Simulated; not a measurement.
The coordinates of a crystal:

```cif
data_structure
_symmetry_space_group_name_H-M 'P 1'
_symmetry_Int_Tables_number 1
_cell_length_a 6.1529
_cell_length_b 6.1529
_cell_length_c 6.1529
_cell_angle_alpha 90.000
_cell_angle_beta 90.000
_cell_angle_gamma 90.000
_cell_volume 232.94
loop_
_atom_site_label
_atom_site_type_symbol
_atom_site_fract_x
_atom_site_fract_y
_atom_site_fract_z
_atom_site_occupancy
Tb1 Tb 0.00000 0.00000 0.00000 1
Bi1 Bi 0.50000 0.00000 0.00000 1
Tb2 Tb 0.00000 0.50000 0.50000 1
Bi2 Bi 0.50000 0.50000 0.50000 1
Tb3 Tb 0.50000 0.00000 0.50000 1
Bi3 Bi 0.00000 0.00000 0.50000 1
Tb4 Tb 0.50000 0.50000 0.00000 1
Bi4 Bi 0.00000 0.50000 0.00000 1
```

Question: Summarise the structure in words.

Answer: Formula: TbBi. The lattice is face-centred cubic and the space group Fm-3m (No. 225). The arrangement is known as rock salt (NaCl type). In the cell are 4 Tb, 4 Bi, which makes 4 formula units. Each Tb has six Bi in an octahedral arrangement at 3.08 Å. The neighbours of Bi are six Tb in an octahedral arrangement at 3.08 Å. The bonds build a three-dimensional framework.

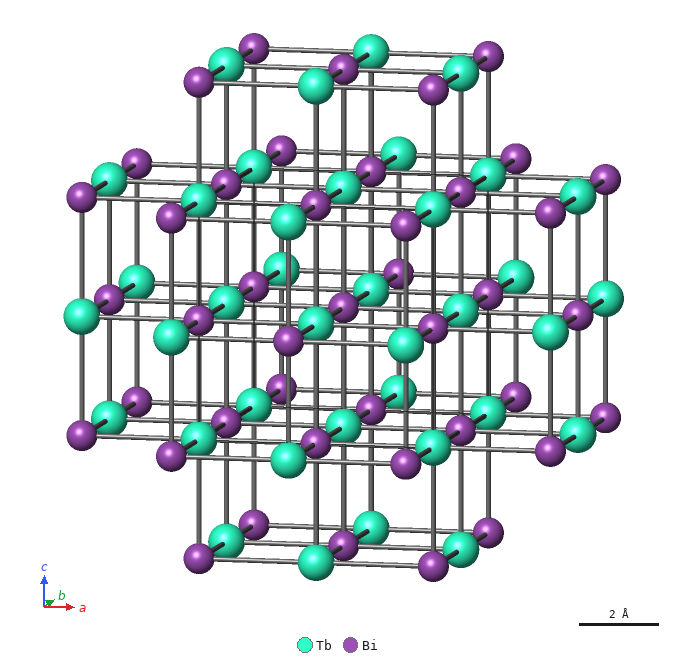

Ball-and-stick model, viewed slightly off an axis. The frame is the conventional unit cell; atoms at its boundary are shown with their periodic copies. Periodic images bonded to atoms of the box are shown as well.

The structure was taken from a structure as deposited in the Crystallography Open Database. The cell was then strained or its atoms displaced on purpose. It was the input of a calculation with the program.

At this level of theory the cell isn't at rest (compressed, at 7 GPa), so its distances can differ from those at equilibrium, the more so the softer the solid.

Cost: the run behind this (2 atoms in its input) needed 2.5 min of wall time on one thread (processor not recorded). The program was a development build.
